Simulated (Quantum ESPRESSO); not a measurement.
# CoO (R-3m) in Quantum ESPRESSO: convergence with wavefunction cutoff

Aim: find how far wavefunction cutoff must go before the results for CoO settle, at PBE. This setting moves, with any that are tied to it; all else stays.

Program: Quantum ESPRESSO 7.5. These are calculated values, not measurements. Logs are shortened: lines on timing, memory, paths and dates and some standing lists are left out, and cuts for length are marked.

## Step 1: The crystal as given

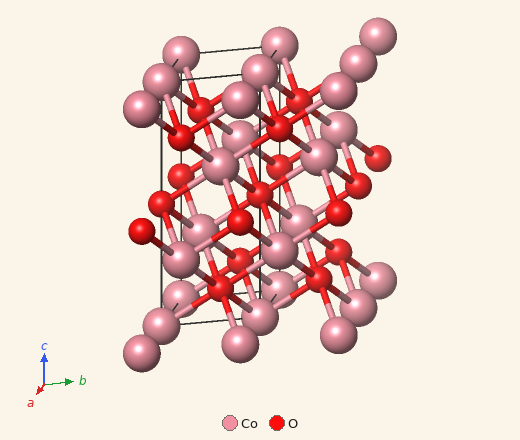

The structure, seen slightly off an axis (cobalt pink, oxygen red).

The cell is a database's computed one.

## Step 2: With wavefunction cutoff 14 Ry

Contents of pw.in:

```
&CONTROL
  calculation = 'scf'
  prefix = 'pwscf'
  outdir = './tmp'
  pseudo_dir = './pseudo'
  tprnfor = .true.
  tstress = .true.
  disk_io = 'nowf'
/
&SYSTEM
  ibrav = 0
  nat = 2
  ntyp = 2
  ecutwfc = 14
  ecutrho = 216
  nbnd = 21
  occupations = 'smearing'
  smearing = 'fd'
  degauss = 0.00999582
  nspin = 2
  starting_magnetization(1) = 0.1176
  starting_magnetization(2) = 0
/
&ELECTRONS
  conv_thr = 4d-10
  electron_maxstep = 120
  mixing_beta = 0.3
/
ATOMIC_SPECIES
Co    58.9332 Co.GGA_PBE-JTH.UPF
O     15.9990 O.GGA_PBE-JTH.UPF
CELL_PARAMETERS angstrom
   1.5054695445    0.8691832468    2.4399269062
  -1.5054695445    0.8691832468    2.4399269062
   0.0000000000   -1.7383664936    2.4399269062
ATOMIC_POSITIONS crystal
Co     0.0000000000    0.0000000000    0.0000000000
O      0.5000000000    0.5000000000    0.5000000000
K_POINTS automatic
11 11 11 0 0 0
```

Potentials or basis: JTH 2.0 PBE.

Started as:

```bash
$ OMP_NUM_THREADS=1 pw.x -in pw.in > pw.out
```

pw.out:

```text
This program is part of the open-source Quantum ESPRESSO suite
     for quantum simulation of materials; please cite
         "P. Giannozzi et al., J. Phys.:Condens. Matter 21 395502 (2009);
         "P. Giannozzi et al., J. Phys.:Condens. Matter 29 465901 (2017);
         "P. Giannozzi et al., J. Chem. Phys. 152 154105 (2020);
     in publications or presentations arising from this work. More details at

     file Co.GGA_PBE-JTH.UPF: wavefunction(s)  3P 0P 3D 0D renormalized
     file O.GGA_PBE-JTH.UPF: wavefunction(s)  0S 2P 0P renormalized
     Message from routine setup:
     using ibrav=0 with symmetry is DISCOURAGED, use correct ibrav instead

     G-vector sticks info
     --------------------
     sticks:   dense  smooth     PW     G-vecs:    dense   smooth      PW
     Sum         475     121     55                 6873      929     259

     Using Slab Decomposition

     bravais-lattice index     =            0
     lattice parameter (alat)  =       5.6613  a.u.
     unit-cell volume          =     129.2730 (a.u.)^3
     number of atoms/cell      =            2
     number of atomic types    =            2
     number of electrons       =        23.00
     number of Kohn-Sham states=           21
     kinetic-energy cutoff     =      14.0000  Ry
     charge density cutoff     =     216.0000  Ry
     scf convergence threshold =      4.0E-10
     mixing beta               =       0.3000
     number of iterations used =            8  plain     mixing
     Exchange-correlation= SLA PW PBX PBC
                           (   1   4   3   4   0   0   0)

     celldm(1)=   5.661350  celldm(2)=   0.000000  celldm(3)=   0.000000
     celldm(4)=   0.000000  celldm(5)=   0.000000  celldm(6)=   0.000000

     crystal axes: (cart. coord. in units of alat)
               a(1) = (   0.502517   0.290128   0.814434 )
               a(2) = (  -0.502517   0.290128   0.814434 )
               a(3) = (   0.000000  -0.580257   0.814434 )

     reciprocal axes: (cart. coord. in units 2 pi/alat)
               b(1) = (  0.994991  0.574458  0.409282 )
               b(2) = ( -0.994991  0.574458  0.409282 )
               b(3) = (  0.000000 -1.148917  0.409282 )

     PseudoPot. # 1 for Co read from file:
     Co.GGA_PBE-JTH.UPF
     Pseudo is Projector augmented-wave + core cor, Zval = 17.0
     Generated using ATOMPAW code
     Shape of augmentation charge: SINC**2
     Using radial grid of 1041 points,  6 beta functions with:
                l(1) =   0
                l(2) =   0
                l(3) =   1
                l(4) =   1
                l(5) =   2
                l(6) =   2
     Q(r) pseudized with 0 coefficients

     PseudoPot. # 2 for O  read from file:
     O.GGA_PBE-JTH.UPF
     Pseudo is Projector augmented-wave + core cor, Zval =  6.0
     Generated using ATOMPAW code
     Shape of augmentation charge: SINC**2
     Using radial grid of  943 points,  4 beta functions with:
                l(1) =   0
                l(2) =   0
                l(3) =   1
                l(4) =   1
     Q(r) pseudized with 0 coefficients

     atomic species   valence    mass     pseudopotential
     Co               17.00    58.93320     Co( 1.00)
     O                 6.00    15.99900     O ( 1.00)

     Starting magnetic structure
     atomic species   magnetization
     Co              0.118
     O               0.000

     12 Sym. Ops., with inversion, found

   Cartesian axes

     site n.     atom                  positions (alat units)
         1        Co     tau(   1) = (   0.0000000   0.0000000   0.0000000  )
         2        O      tau(   2) = (   0.0000000   0.0000000   1.2216504  )

     number of k points=   146  Fermi-Dirac smearing, width (Ry)=  0.0100

     Number of k-points >= 100: set verbosity='high' to print them.

     Dense  grid:     6873 G-vectors     FFT dimensions: (  27,  27,  27)

     Smooth grid:      929 G-vectors     FFT dimensions: (  15,  15,  15)

     Generating pointlists ...
     new r_m :   0.2924 (alat units)  1.6555 (a.u.) for type    1
     new r_m :   0.2924 (alat units)  1.6555 (a.u.) for type    2

     Initial potential from superposition of free atoms

     starting charge      22.9995, renormalised to      23.0000
     Starting wfcs are   26 randomized atomic wfcs

     Self-consistent Calculation

     iteration #  1     ecut=    14.00 Ry     beta= 0.30
     Davidson diagonalization with overlap
     ethr =  1.00E-02,  avg # of iterations =  4.2

     total energy              =    -414.35655331 Ry
     estimated scf accuracy    <       1.52536845 Ry

     total magnetization       =     2.02 Bohr mag/cell
     absolute magnetization    =     2.02 Bohr mag/cell

     iteration #  2     ecut=    14.00 Ry     beta= 0.30
     Davidson diagonalization with overlap
     ethr =  6.63E-03,  avg # of iterations =  2.0

     total energy              =    -414.71098627 Ry
     estimated scf accuracy    <       0.65412903 Ry

     total magnetization       =     1.13 Bohr mag/cell
     absolute magnetization    =     1.13 Bohr mag/cell

     iteration #  3     ecut=    14.00 Ry     beta= 0.30
     Davidson diagonalization with overlap
     ethr =  2.84E-03,  avg # of iterations =  1.0

     total energy              =    -414.79114729 Ry
     estimated scf accuracy    <       0.05002672 Ry

     total magnetization       =     1.63 Bohr mag/cell
     absolute magnetization    =     1.63 Bohr mag/cell

     iteration #  4     ecut=    14.00 Ry     beta= 0.30
     Davidson diagonalization with overlap
     ethr =  2.18E-04,  avg # of iterations =  1.5

     total energy              =    -414.79627337 Ry
     estimated scf accuracy    <       0.01849585 Ry

     total magnetization       =     1.52 Bohr mag/cell
     absolute magnetization    =     1.52 Bohr mag/cell

     iteration #  5     ecut=    14.00 Ry     beta= 0.30
     Davidson diagonalization with overlap
     ethr =  8.04E-05,  avg # of iterations =  1.2

     total energy              =    -414.79695402 Ry
     estimated scf accuracy    <       0.00121375 Ry

     total magnetization       =     1.45 Bohr mag/cell
     absolute magnetization    =     1.45 Bohr mag/cell

     iteration #  6     ecut=    14.00 Ry     beta= 0.30
     Davidson diagonalization with overlap
     ethr =  5.28E-06,  avg # of iterations =  3.1

     total energy              =    -414.79732578 Ry
     estimated scf accuracy    <       0.00061253 Ry

     total magnetization       =     1.40 Bohr mag/cell
     absolute magnetization    =     1.40 Bohr mag/cell

     iteration #  7     ecut=    14.00 Ry     beta= 0.30
     Davidson diagonalization with overlap
     ethr =  2.66E-06,  avg # of iterations =  1.6

     total energy              =    -414.79747991 Ry
     estimated scf accuracy    <       0.00029054 Ry

     total magnetization       =     1.33 Bohr mag/cell
     absolute magnetization    =     1.33 Bohr mag/cell

     iteration #  8     ecut=    14.00 Ry     beta= 0.30
     Davidson diagonalization with overlap
     ethr =  1.26E-06,  avg # of iterations =  1.3

     total energy              =    -414.79739051 Ry
     estimated scf accuracy    <       0.00003935 Ry

     total magnetization       =     1.29 Bohr mag/cell
     absolute magnetization    =     1.29 Bohr mag/cell

     iteration #  9     ecut=    14.00 Ry     beta= 0.30
     Davidson diagonalization with overlap
     ethr =  1.71E-07,  avg # of iterations =  2.0

     total energy              =    -414.79754666 Ry
     estimated scf accuracy    <       0.00018595 Ry

     total magnetization       =     1.18 Bohr mag/cell
     absolute magnetization    =     1.18 Bohr mag/cell

     iteration # 10     ecut=    14.00 Ry     beta= 0.30
     Davidson diagonalization with overlap
     ethr =  1.71E-07,  avg # of iterations =  1.9

     total energy              =    -414.79764995 Ry
     estimated scf accuracy    <       0.00000458 Ry

     total magnetization       =     1.25 Bohr mag/cell
     absolute magnetization    =     1.25 Bohr mag/cell

     iteration # 11     ecut=    14.00 Ry     beta= 0.30
     Davidson diagonalization with overlap
     ethr =  1.99E-08,  avg # of iterations =  1.8

     total energy              =    -414.79766218 Ry
     estimated scf accuracy    <       0.00000217 Ry

     total magnetization       =     1.22 Bohr mag/cell
     absolute magnetization    =     1.22 Bohr mag/cell

     iteration # 12     ecut=    14.00 Ry     beta= 0.30
     Davidson diagonalization with overlap
     ethr =  9.44E-09,  avg # of iterations =  1.5

     total energy              =    -414.79766716 Ry
     estimated scf accuracy    <       0.00000071 Ry

     total magnetization       =     1.21 Bohr mag/cell
     absolute magnetization    =     1.21 Bohr mag/cell

     iteration # 13     ecut=    14.00 Ry     beta= 0.30
     Davidson diagonalization with overlap
     ethr =  3.09E-09,  avg # of iterations =  1.2

     total energy              =    -414.79766874 Ry
     estimated scf accuracy    <          2.7E-09 Ry

     total magnetization       =     1.21 Bohr mag/cell
     absolute magnetization    =     1.21 Bohr mag/cell

     iteration # 14     ecut=    14.00 Ry     beta= 0.30
     Davidson diagonalization with overlap
     ethr =  1.17E-11,  avg # of iterations =  2.0

     total energy              =    -414.79766887 Ry
     estimated scf accuracy    <          1.3E-09 Ry

     total magnetization       =     1.21 Bohr mag/cell
     absolute magnetization    =     1.22 Bohr mag/cell

     iteration # 15     ecut=    14.00 Ry     beta= 0.30
     Davidson diagonalization with overlap
     ethr =  5.61E-12,  avg # of iterations =  2.0

     Magnetic moment per site  (integrated on atomic sphere of radius R)
     atom   1 (R=0.292)  charge= 14.9587  magn=  1.1176
     atom   2 (R=0.292)  charge=  5.6582  magn=  0.0137

     End of self-consistent calculation

     Number of k-points >= 100: set verbosity='high' to print the bands.

     the Fermi energy is    14.6621 ev

!    total energy              =    -414.79766900 Ry
     total all-electron energy =      -414.797669 Ry
     estimated scf accuracy    <          9.3E-11 Ry
     smearing contrib. (-TS)   =      -0.01121857 Ry
     internal energy E=F+TS    =    -414.78645043 Ry

     The total energy is F=E-TS. E is the sum of the following terms:
     one-electron contribution =    -162.00194742 Ry
     hartree contribution      =      82.21712767 Ry
     xc contribution           =     -34.39909841 Ry
     ewald contribution        =    -213.34335932 Ry
     one-center paw contrib.   =     -87.25917294 Ry

     total magnetization       =     1.21 Bohr mag/cell
     absolute magnetization    =     1.21 Bohr mag/cell

     convergence has been achieved in  15 iterations

     Forces acting on atoms (cartesian axes, Ry/au):

     atom    1 type  1   force =    -0.00000000   -0.00000000    0.00000000
     atom    2 type  2   force =     0.00000000    0.00000000   -0.00000000

     Total force =     0.000000     Total SCF correction =     0.000000

     Computing stress (Cartesian axis) and pressure

          total   stress  (Ry/bohr**3)                   (kbar)     P=   -15577.87
  -0.10565402   0.00000000  -0.00000000       -15542.24        0.00       -0.00
  -0.00000000  -0.10565402  -0.00000000           -0.00   -15542.24       -0.00
  -0.00000000   0.00000000  -0.10638063           -0.00        0.00   -15649.13

=------------------------------------------------------------------------------=
   JOB DONE.
=------------------------------------------------------------------------------=
```

Wall time 22 s (1 thread of AMD EPYC 7B13 (Zen 3), shared host); peak memory 0.09 GiB.

Results:

* Free energy: -5643.6098 eV
* Band gap on the k mesh: none (metal or under the smearing width)
* Net moment: 1.21 μB per cell
* Absolute moment: 1.21 μB per cell
* Site moments: Co +1.12; O +0.01 μB
* Valence electrons inside the program's atomic spheres: Co 14.96; O 5.66

## Step 3: With wavefunction cutoff 18 Ry

pw.in, as its differences from that of step 2:

```diff
@@ -13,3 +13,3 @@
   ntyp = 2
-  ecutwfc = 14
+  ecutwfc = 18
   ecutrho = 216
```

Potentials or basis: JTH 2.0 PBE.

Started as:

```bash
$ OMP_NUM_THREADS=1 pw.x -in pw.in > pw.out
```

It took 26 s on 1 thread of AMD EPYC 7B13 (Zen 3), shared host; peak memory 0.09 GiB.

What came out:

```yaml
Free_energy: -5681.0913 eV
Band_gap_on_the_k_mesh: none (metal or under the smearing width)
Net_moment: 2.82 μB per cell
Absolute_moment: 2.83 μB per cell
Site_moments: Co +2.41; O +0.29 μB
Valence_electrons_inside_the_program's_atomic_spheres: Co 14.70; O 5.77
```

## Step 4: With wavefunction cutoff 22 Ry

pw.in, as its differences from that of step 3:

```diff
@@ -13,3 +13,3 @@
   ntyp = 2
-  ecutwfc = 18
+  ecutwfc = 22
   ecutrho = 216
```

Started as:

```bash
$ OMP_NUM_THREADS=1 pw.x -in pw.in > pw.out
```

Run time: 43 s. Hardware: 1 thread of AMD EPYC 7B13 (Zen 3), shared host; peak memory 0.1 GiB.

What came out:

```
Free energy                                           : -5688.9318 eV
Band gap on the k mesh                                : none (metal or under the smearing width)
Net moment                                            : 2.82 μB per cell
Absolute moment                                       : 2.83 μB per cell
Site moments                                          : Co +2.41; O +0.29 μB
Valence electrons inside the program's atomic spheres : Co 14.62; O 5.75
```

## Step 5: With wavefunction cutoff 25 Ry

pw.in, as its differences from that of step 4:

```diff
@@ -13,3 +13,3 @@
   ntyp = 2
-  ecutwfc = 22
+  ecutwfc = 25
   ecutrho = 216
```

Started as:

```bash
$ OMP_NUM_THREADS=1 pw.x -in pw.in > pw.out
```

It took 45 s on 1 thread of AMD EPYC 7B13 (Zen 3), shared host; peak memory 0.11 GiB.

Results:

```
Free energy                                           : -5690.4696 eV
Band gap on the k mesh                                : none (metal or under the smearing width)
Net moment                                            : 2.81 μB per cell
Absolute moment                                       : 2.82 μB per cell
Site moments                                          : Co +2.41; O +0.28 μB
Valence electrons inside the program's atomic spheres : Co 14.60; O 5.75
```

## Step 6: With wavefunction cutoff 29 Ry

pw.in, as its differences from that of step 5:

```diff
@@ -13,4 +13,4 @@
   ntyp = 2
-  ecutwfc = 25
-  ecutrho = 216
+  ecutwfc = 29
+  ecutrho = 232
   nbnd = 21
```

Potentials or basis: JTH 2.0 PBE.

Started as:

```bash
$ OMP_NUM_THREADS=1 pw.x -in pw.in > pw.out
```

It took 36 s on 1 thread of AMD EPYC 7B13 (Zen 3), shared host; peak memory 0.11 GiB.

Results (log left out):

| Property | Result |
| --- | --- |
| Free energy | -5691.1549 eV |
| Band gap on the k mesh | none (metal or under the smearing width) |
| Net moment | 2.80 μB per cell |
| Absolute moment | 2.82 μB per cell |
| Site moments | Co +2.40; O +0.28 μB |
| Valence electrons inside the program's atomic spheres | Co 14.60; O 5.75 |

## Step 7: With wavefunction cutoff 32 Ry

pw.in, as its differences from that of step 6:

```diff
@@ -13,4 +13,4 @@
   ntyp = 2
-  ecutwfc = 29
-  ecutrho = 232
+  ecutwfc = 32
+  ecutrho = 256
   nbnd = 21
```

Started as:

```bash
$ OMP_NUM_THREADS=1 pw.x -in pw.in > pw.out
```

It took 61 s on 1 thread of AMD EPYC 7B13 (Zen 3), shared host; peak memory 0.12 GiB.

The run converged. Its results:

```
Free energy                                           : -5691.4028 eV
Band gap on the k mesh                                : none (metal or under the smearing width)
Net moment                                            : 2.80 μB per cell
Absolute moment                                       : 2.81 μB per cell
Site moments                                          : Co +2.40; O +0.28 μB
Valence electrons inside the program's atomic spheres : Co 14.61; O 5.75
```

## Step 8: With wavefunction cutoff 36 Ry

pw.in, as its differences from that of step 7:

```diff
@@ -13,4 +13,4 @@
   ntyp = 2
-  ecutwfc = 32
-  ecutrho = 256
+  ecutwfc = 36
+  ecutrho = 288
   nbnd = 21
```

Started as:

```bash
$ OMP_NUM_THREADS=1 pw.x -in pw.in > pw.out
```

Run time: 64 s. Hardware: 1 thread of AMD EPYC 7B13 (Zen 3), shared host; peak memory 0.13 GiB.

The run converged. Its results:

```yaml
Free_energy: -5691.5936 eV
Band_gap_on_the_k_mesh: none (metal or under the smearing width)
Net_moment: 2.81 μB per cell
Absolute_moment: 2.82 μB per cell
Site_moments: Co +2.41; O +0.28 μB
Valence_electrons_inside_the_program's_atomic_spheres: Co 14.61; O 5.75
```

## Step 9: With wavefunction cutoff 43 Ry

pw.in, as its differences from that of step 8:

```diff
@@ -13,4 +13,4 @@
   ntyp = 2
-  ecutwfc = 36
-  ecutrho = 288
+  ecutwfc = 43
+  ecutrho = 344
   nbnd = 21
```

Potentials or basis: JTH 2.0 PBE.

Started as:

```bash
$ OMP_NUM_THREADS=1 pw.x -in pw.in > pw.out
```

Run time: 71 s. Hardware: 1 thread of AMD EPYC 7B13 (Zen 3), shared host; peak memory 0.15 GiB.

Results (log left out):

```
Free energy                                           : -5691.7103 eV
Band gap on the k mesh                                : none (metal or under the smearing width)
Net moment                                            : 2.81 μB per cell
Absolute moment                                       : 2.82 μB per cell
Site moments                                          : Co +2.41; O +0.28 μB
Valence electrons inside the program's atomic spheres : Co 14.61; O 5.75
```

## Step 10: With wavefunction cutoff 54 Ry

pw.in, as its differences from that of step 9:

```diff
@@ -13,4 +13,4 @@
   ntyp = 2
-  ecutwfc = 43
-  ecutrho = 344
+  ecutwfc = 54
+  ecutrho = 432
   nbnd = 21
```

Started as:

```bash
$ OMP_NUM_THREADS=1 pw.x -in pw.in > pw.out
```

Run time: 2 min. Hardware: 1 thread of AMD EPYC 7B13 (Zen 3), shared host; peak memory 0.2 GiB.

Results (log left out):

| Item | Value |
| --- | --- |
| Free energy | -5691.7372 eV |
| Pressure | -0.7 GPa |
| Band gap on the k mesh | none (metal or under the smearing width) |
| Net moment | 2.81 μB per cell |
| Absolute moment | 2.82 μB per cell |
| Site moments | Co +2.41; O +0.28 μB |
| Valence electrons inside the program's atomic spheres | Co 14.61; O 5.75 |

## Step 11: Result

| wavefunction cutoff | energy less the tightest run, at zero smearing (meV/atom) | absolute moment (μB) | SCF cycles | CPU time (s) | peak memory (GiB) |
| --- | --- | --- | --- | --- | --- |
| 14 Ry | 24054.63 | 1.21 | 15 | 22 | 0.09 |
| 18 Ry | 5324.72 | 2.83 | 17 | 26 | 0.09 |
| 22 Ry | 1402.79 | 2.83 | 17 | 43 | 0.1 |
| 25 Ry | 633.57 | 2.82 | 17 | 45 | 0.11 |
| 29 Ry | 291.15 | 2.82 | 17 | 36 | 0.11 |
| 32 Ry | 167.35 | 2.81 | 17 | 61 | 0.12 |
| 36 Ry | 71.84 | 2.82 | 17 | 64 | 0.13 |
| 43 Ry | 13.49 | 2.82 | 17 | 71 | 0.15 |
| 54 Ry | 0.00 | 2.82 | 18 | 120 | 0.2 |

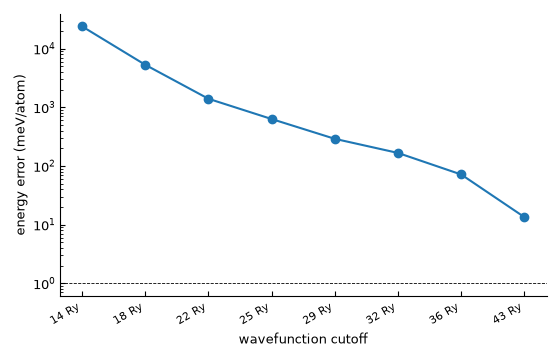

Size of the energy error against the tightest run, which is left out; errors under 0.01 meV/atom are drawn at 0.01, and the dashed line marks 1 meV/atom.

Against the tightest run, the absolute moment stays within 0.02 μB from 18 Ry on. Not settled before the last step: the energy (to 1 meV/atom). The tightest run that finished is the yardstick and may itself not be fully converged.

Caveats: a cell with one magnetic atom can't hold antiferromagnetic order, which such compounds often take; semilocal functionals often make such compounds metallic where correlation or magnetic order opens a gap, which also shifts bond lengths.
